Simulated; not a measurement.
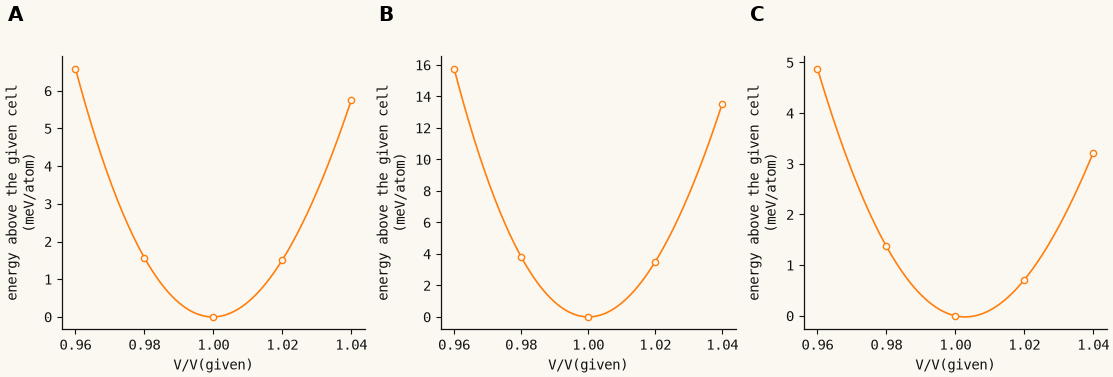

Each panel shows the energy above the given cell against V/V(given) for one of these solids: LiCu₂P₂, I4/mmm (No. 139), 14.9 Å³/atom; SrC₂, C2/c (No. 15), 20.4 Å³/atom; ZrN, Fm-3m (No. 225), 12.3 Å³/atom.

Computed with an electronic-structure code: plane-wave density functional theory, PAW datasets, Gaussian smearing 0.05 eV: equation of state, the given zero-pressure cell scaled in volume with shape and atoms relaxed (as far as symmetry leaves them free). Level: RPBE, no spin polarisation. The state reached is without moments.

Q: Match the panels to the solids.

A: A is LiCu₂P₂ (energy above the given cell from 0.00 meV/atom to 6.59 meV/atom); B is ZrN (energy above the given cell from 0.00 meV/atom to 15.77 meV/atom); C is SrC₂ (energy above the given cell from 0.00 meV/atom to 4.88 meV/atom).

Run times: 15 of the runs behind this (inputs of 2 to 6 atoms) took 0.34 to 20 s of wall time each (median 7.6 s), on 4 threads of Arm Neoverse V2. The hosts were shared, and the program was a development build.
